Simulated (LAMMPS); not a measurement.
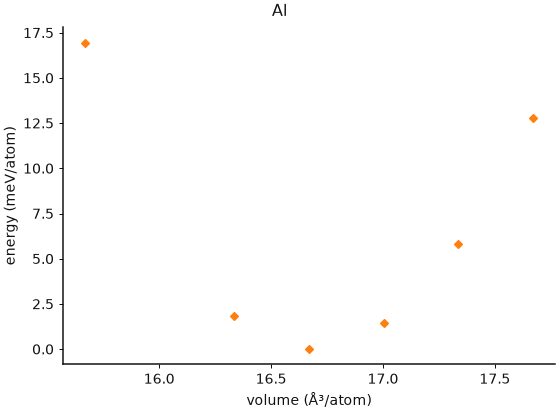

Plotted: energy against volume for Al, space group P6_3/mmc (No. 194).

Cell as given: a = 2.812 Å, b = 2.812 Å, c = 4.867 Å, α = 90.00°, β = 90.00°, γ = 120.00°; 2 atoms.

Calculation (LAMMPS 22 Jul 2025 update 4): interatomic potential or force field; energies at scaled volumes of the given cell, shape and fractions fixed unless a setting frees them, counted from the fit's minimum, third-order Birch-Murnaghan fit.

- method: MEAM
- potentials: AlSiMgCuFe.meam

The point at volume 16.00 Å³/atom is left out of the plot. What does the calculation give there?

```
volume (Å³/atom)  energy (meV/atom)
           16.00               7.35
```

Note: the atomic fractions, and in a volume scan the shape, are frozen while scaling, which makes layered, chain and framework solids too stiff.

The LAMMPS run behind this took 0.15 s on one thread of Arm Neoverse N1. Launch command: `lmp -in in.lammps -log none -nocite`. The host was shared with other jobs, which can slow a run.
